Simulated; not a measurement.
Single-point calculation, with input and output: CaF2 (part 2 of 2)

Continued. System: CaF2 (slab, 36 atoms in the cell). Method: DFT PBE, scalar-relativistic, plane waves, PAW, no spin polarisation; cutoff 420 eV, 2×2×1 k-mesh, Gaussian smearing of 0.05 eV. The structure derives from an entry of the Crystallography Open Database. It belongs to a series of runs on one base structure; here: the slab at its places in the relaxed adsorbed structure.

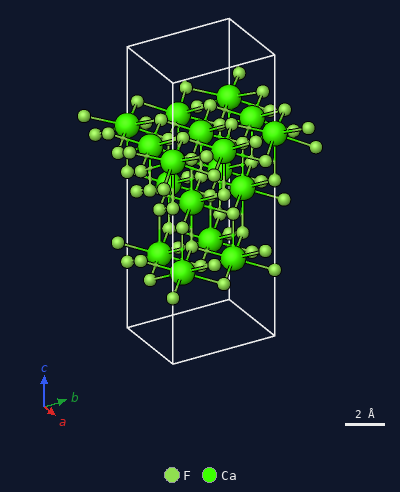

*The structure as given in the input (ball-and-stick view of the cell of the calculation, with the vacuum cut short, seen slightly off an axis; bonded neighbours outside the cell are drawn too). An atom can appear more than once, as a periodic image.*

## Output, continued
```
--- Forces (eV/Å), atoms counted from 1 ---
  atom   1  F      0.00825630    -0.00513719    -0.06771333
  atom   2  F     -0.00047780     0.00962872    -0.06774643
  atom   3  F     -0.00825909    -0.00458629    -0.06783487
  atom   4  F      0.00047853     0.00009753    -0.06837310
  atom   5  Ca    -0.01680621    -0.00959895     0.08113607
  atom   6  Ca     0.00003503    -0.00010509     0.14158385
  atom   7  Ca     0.01696422    -0.00997096     0.08647807
  atom   8  Ca    -0.00029595     0.01975987     0.08489253
  atom   9  F     -0.00160042    -0.00013483     0.01186604
  atom  10  F      0.01481309     0.00819801     0.05229291
  atom  11  F      0.00167336    -0.01811406     0.05171387
  atom  12  F     -0.01537800     0.01037053     0.05253868
  atom  13  F      0.00351312    -0.00708263    -0.07072503
  atom  14  F     -0.00742817     0.00747078    -0.07028946
  atom  15  F     -0.00560758     0.00082259    -0.09488842
  atom  16  F      0.00423682     0.00214182    -0.06597760
  atom  17  Ca    -0.00113197    -0.00640356     0.01846777
  atom  18  Ca    -0.02223795    -0.00825232    -0.00516167
  atom  19  Ca     0.00023061     0.02144191    -0.00244449
  atom  20  Ca     0.02306137    -0.00829629     0.00339164
  atom  21  F      0.00258827     0.00168970    -0.02037477
  atom  22  F     -0.00205904    -0.00232232     0.08221225
  atom  23  F     -0.00250636     0.00057578    -0.01703113
  atom  24  F      0.00156650    -0.00239834    -0.01112365
  atom  25  F     -0.07411882     0.04370830    -0.00753277
  atom  26  F     -0.00632448    -0.08462315    -0.00972604
  atom  27  F      0.07523254     0.05283764     0.00950516
  atom  28  F      0.00947113    -0.00835990    -0.00450483
  atom  29  Ca     0.03667094     0.03912355     0.19092954
  atom  30  Ca     0.06940331     0.01792843    -0.45732434
  atom  31  Ca    -0.04960645    -0.00700042     0.16720490
  atom  32  Ca    -0.04278491    -0.04597551     0.13788895
  atom  33  F      0.02700691     0.03025425    -0.16174562
  atom  34  F     -0.26102907    -0.15832100     0.00108666
  atom  35  F     -0.03497821     0.31631700     0.03553778
  atom  36  F      0.25742786    -0.19568264     0.06162189
  max |Σ_I F_I| component: 1.69e-4 eV/Å
--- Band table (eV) ---
  k-point 0: bands = ["-41.1580", "-40.7930", "-40.7782", "-40.7769", "-40.7548", "-40.6222", "-40.5984", "-40.5712", "-40.5584", "-40.5446", "-40.5407", "-40.5278", "-24.5591", "-24.5472", "-24.4978", "-24.3666", "-24.3587", "-24.2952", "-24.2927", "-24.2873", "-24.2721", "-24.2636", "-24.2151", "-24.0239", "-24.0090", "-23.9110", "-23.8240", "-23.6895", "-23.4955", "-23.4915", "-23.4847", "-23.4647", "-23.4329", "-23.3767", "-23.3571", "-23.1383", "-22.1364", "-21.9988", "-21.9925", "-21.8138",
      "-21.8122", "-21.7831", "-21.7609", "-21.7552", "-21.7543", "-21.7100", "-21.7097", "-21.6257", "-21.6174", "-21.6070", "-21.6010", "-21.5772", "-21.5734", "-21.5717", "-21.5599", "-21.5448", "-21.5280", "-21.5260", "-21.5042", "-21.5030", "-21.4815", "-21.4501", "-21.1698", "-21.1516", "-21.1440", "-21.1437", "-21.1118", "-21.0981", "-21.0499", "-20.9858", "-20.9823", "-20.9483", "-6.8186", "-6.8108", "-6.8096", "-6.3235", "-6.3235", "-6.2683", "-6.2484", "-6.2404",
      "-6.2396", "-6.0682", "-6.0643", "-6.0283", "-6.0067", "-5.9991", "-5.9978", "-5.9608", "-5.9546", "-5.9534", "-5.9336", "-5.9318", "-5.9140", "-5.9064", "-5.9016", "-5.8442", "-5.7717", "-5.7701", "-5.7360", "-5.7022", "-5.6991", "-5.5028", "-5.4285", "-5.4254", "-5.4211", "-5.1961", "-5.1828", "-5.1805", "-5.1019", "-5.0987", "-5.0940", "-5.0707", "-5.0140", "-5.0113", "-5.0051", "-4.9920", "-4.9905", "-4.9182", "-4.9133", "-4.8979",
      "-4.8758", "-4.8217", "-4.8188", "-4.7912", "-4.7218", "-4.7161", "-4.7033", "-4.6551", "-4.6301", "-4.6292", "-4.6085", "-4.6043", "-4.5913", "-4.5796", "-4.5782", "-4.5394", "-4.4584", "-4.4519", "-4.4024", "-4.3941", "-4.3687", "-4.3217", "-4.3063", "-4.2048", "2.2477", "2.4422", "3.5167", "3.6891", "3.6944", "3.7189", "3.8140", "3.8629", "3.8727", "3.9619", "4.0362", "4.1502", "4.2579", "4.2630", "4.4364", "4.4887",
      "4.4891", "4.5574", "4.5578", "4.5718", "4.6079", "4.6128", "4.6854", "4.7059", "4.7326", "4.7563", "4.7855", "4.7880", "4.8567", "4.8668", "4.8689", "4.9608", "4.9663", "5.0280", "5.0401", "5.0511"]
  k-point 1: bands = ["-41.1579", "-40.7870", "-40.7826", "-40.7776", "-40.7557", "-40.6206", "-40.5997", "-40.5712", "-40.5529", "-40.5484", "-40.5417", "-40.5289", "-24.4639", "-24.4519", "-24.4399", "-24.3794", "-24.3707", "-24.3344", "-24.3262", "-24.3057", "-24.1692", "-24.1549", "-24.1108", "-24.0563", "-24.0550", "-24.0205", "-23.8584", "-23.8347", "-23.5940", "-23.5925", "-23.5662", "-23.4988", "-23.4332", "-23.4249", "-23.3894", "-23.1747", "-22.1300", "-21.9708", "-21.9106", "-21.8191",
      "-21.8045", "-21.7403", "-21.7318", "-21.7272", "-21.7165", "-21.6471", "-21.6392", "-21.6336", "-21.6042", "-21.5646", "-21.5617", "-21.5534", "-21.5386", "-21.4991", "-21.4715", "-21.4465", "-21.4383", "-21.4025", "-21.3716", "-21.3505", "-21.3331", "-21.3201", "-21.3058", "-21.2906", "-21.2662", "-21.2496", "-21.1934", "-21.1886", "-21.1575", "-21.1560", "-21.1320", "-21.0743", "-6.5176", "-6.4886", "-6.4502", "-6.4414", "-6.4303", "-6.3981", "-6.2797", "-6.2446",
      "-6.2121", "-6.1974", "-6.1899", "-6.1879", "-6.1138", "-6.0844", "-6.0369", "-6.0336", "-6.0055", "-5.9807", "-5.9163", "-5.8955", "-5.8803", "-5.8695", "-5.8155", "-5.7841", "-5.6957", "-5.6816", "-5.6744", "-5.6341", "-5.5343", "-5.5179", "-5.5154", "-5.4899", "-5.3958", "-5.3931", "-5.3850", "-5.3364", "-5.1829", "-5.1339", "-5.0950", "-5.0935", "-5.0794", "-5.0763", "-5.0255", "-5.0063", "-4.9966", "-4.9765", "-4.9581", "-4.9178",
      "-4.7522", "-4.7158", "-4.7062", "-4.6947", "-4.6827", "-4.6708", "-4.6572", "-4.6511", "-4.6453", "-4.6287", "-4.6141", "-4.6089", "-4.5835", "-4.5710", "-4.5070", "-4.4960", "-4.4806", "-4.4555", "-4.4376", "-4.4151", "-4.4071", "-4.3874", "-4.3411", "-4.2206", "3.0760", "3.1288", "3.1542", "3.3501", "3.8780", "3.9385", "3.9534", "4.0018", "4.0476", "4.0587", "4.0855", "4.1081", "4.1128", "4.1838", "4.2089", "4.2218",
      "4.4519", "4.4993", "4.5048", "4.5354", "4.5464", "4.5888", "4.6426", "4.6480", "4.7098", "4.7289", "4.8025", "4.8070", "4.8393", "4.8736", "4.8873", "4.8901", "4.9719", "5.0073", "5.0336", "5.0750"]
  k-point 2: bands = ["-41.1579", "-40.7861", "-40.7841", "-40.7770", "-40.7557", "-40.6216", "-40.5979", "-40.5722", "-40.5534", "-40.5454", "-40.5443", "-40.5286", "-24.4701", "-24.4470", "-24.4353", "-24.3822", "-24.3759", "-24.3270", "-24.3219", "-24.3144", "-24.1625", "-24.1612", "-24.0996", "-24.0647", "-24.0568", "-24.0216", "-23.8569", "-23.8343", "-23.5939", "-23.5932", "-23.5817", "-23.4584", "-23.4359", "-23.4246", "-23.4128", "-23.1735", "-22.1291", "-21.9622", "-21.9143", "-21.8181",
      "-21.8058", "-21.7395", "-21.7309", "-21.7280", "-21.7169", "-21.6607", "-21.6426", "-21.6303", "-21.5887", "-21.5796", "-21.5630", "-21.5558", "-21.5448", "-21.5004", "-21.4694", "-21.4457", "-21.4405", "-21.4116", "-21.3672", "-21.3416", "-21.3289", "-21.3236", "-21.2959", "-21.2779", "-21.2697", "-21.2498", "-21.1841", "-21.1805", "-21.1572", "-21.1560", "-21.1391", "-21.0907", "-6.5171", "-6.4900", "-6.4518", "-6.4404", "-6.4256", "-6.4026", "-6.2739", "-6.2505",
      "-6.2111", "-6.1955", "-6.1912", "-6.1884", "-6.1079", "-6.0897", "-6.0402", "-6.0319", "-6.0070", "-5.9785", "-5.9164", "-5.8961", "-5.8811", "-5.8692", "-5.8091", "-5.7900", "-5.7006", "-5.6753", "-5.6736", "-5.6362", "-5.5393", "-5.5185", "-5.5120", "-5.4879", "-5.3961", "-5.3917", "-5.3811", "-5.3405", "-5.1793", "-5.1346", "-5.0980", "-5.0948", "-5.0800", "-5.0772", "-5.0242", "-5.0101", "-4.9931", "-4.9720", "-4.9561", "-4.9232",
      "-4.7520", "-4.7151", "-4.7042", "-4.6919", "-4.6834", "-4.6772", "-4.6540", "-4.6506", "-4.6420", "-4.6290", "-4.6119", "-4.6108", "-4.5847", "-4.5728", "-4.5091", "-4.4954", "-4.4727", "-4.4625", "-4.4449", "-4.4120", "-4.4001", "-4.3831", "-4.3503", "-4.2191", "3.0862", "3.1284", "3.1584", "3.3265", "3.8880", "3.9361", "3.9580", "4.0043", "4.0455", "4.0645", "4.0849", "4.1076", "4.1119", "4.1772", "4.2108", "4.2232",
      "4.4492", "4.4999", "4.5044", "4.5278", "4.5429", "4.5863", "4.6416", "4.6536", "4.7095", "4.7265", "4.8099", "4.8199", "4.8355", "4.8776", "4.8778", "4.8894", "4.9834", "5.0037", "5.0342", "5.0839"]
  k-point 3: bands = ["-41.1579", "-40.7872", "-40.7820", "-40.7780", "-40.7557", "-40.6211", "-40.5988", "-40.5716", "-40.5517", "-40.5502", "-40.5409", "-40.5290", "-24.4638", "-24.4523", "-24.4392", "-24.3798", "-24.3708", "-24.3346", "-24.3282", "-24.3041", "-24.1700", "-24.1541", "-24.1104", "-24.0566", "-24.0536", "-24.0213", "-23.8568", "-23.8367", "-23.5941", "-23.5923", "-23.5394", "-23.5333", "-23.4330", "-23.4249", "-23.3796", "-23.1765", "-22.1296", "-21.9681", "-21.9113", "-21.8195",
      "-21.8040", "-21.7406", "-21.7321", "-21.7269", "-21.7162", "-21.6542", "-21.6424", "-21.6312", "-21.5943", "-21.5716", "-21.5623", "-21.5521", "-21.5445", "-21.4988", "-21.4715", "-21.4463", "-21.4396", "-21.4070", "-21.3715", "-21.3412", "-21.3358", "-21.3206", "-21.3024", "-21.2840", "-21.2694", "-21.2496", "-21.1883", "-21.1846", "-21.1584", "-21.1539", "-21.1353", "-21.0815", "-6.5161", "-6.4897", "-6.4496", "-6.4423", "-6.4305", "-6.3988", "-6.2791", "-6.2456",
      "-6.2110", "-6.1985", "-6.1893", "-6.1878", "-6.1139", "-6.0843", "-6.0362", "-6.0347", "-6.0031", "-5.9829", "-5.9157", "-5.8962", "-5.8816", "-5.8681", "-5.8144", "-5.7845", "-5.6925", "-5.6843", "-5.6746", "-5.6369", "-5.5320", "-5.5185", "-5.5157", "-5.4895", "-5.3954", "-5.3933", "-5.3828", "-5.3391", "-5.1794", "-5.1320", "-5.0959", "-5.0931", "-5.0834", "-5.0810", "-5.0229", "-5.0031", "-4.9945", "-4.9775", "-4.9584", "-4.9191",
      "-4.7481", "-4.7184", "-4.7132", "-4.6918", "-4.6781", "-4.6679", "-4.6578", "-4.6537", "-4.6490", "-4.6301", "-4.6155", "-4.6083", "-4.5782", "-4.5734", "-4.5065", "-4.4960", "-4.4746", "-4.4555", "-4.4375", "-4.4249", "-4.4070", "-4.3885", "-4.3357", "-4.2213", "3.0782", "3.1286", "3.1549", "3.3453", "3.8799", "3.9399", "3.9551", "4.0022", "4.0470", "4.0592", "4.0850", "4.1074", "4.1127", "4.1799", "4.2136", "4.2167",
      "4.4521", "4.4995", "4.5046", "4.5326", "4.5451", "4.5858", "4.6441", "4.6511", "4.7092", "4.7284", "4.8035", "4.8160", "4.8385", "4.8752", "4.8822", "4.8896", "4.9779", "5.0049", "5.0353", "5.0778"]
```

## Results in brief

- outcome: converged
- electrons treated: 288
- free energy: −41275.1965 eV
- vacuum level above the Fermi level, top face: 4.74 eV
- vacuum level above the Fermi level, bottom face: 4.59 eV
- Fermi energy: −0.979 eV
- gap on the k-point mesh: 6.45 eV
- vacuum level above the Fermi level (upper face): 4.74 eV
- largest force (length of the vector): 0.463 eV/Å
- hardware: 4 threads of Arm Neoverse V2, 24 GiB of memory available, shared host
- wall time: 24 s (CPU time 89 s)
- peak memory: 4.5 GiB
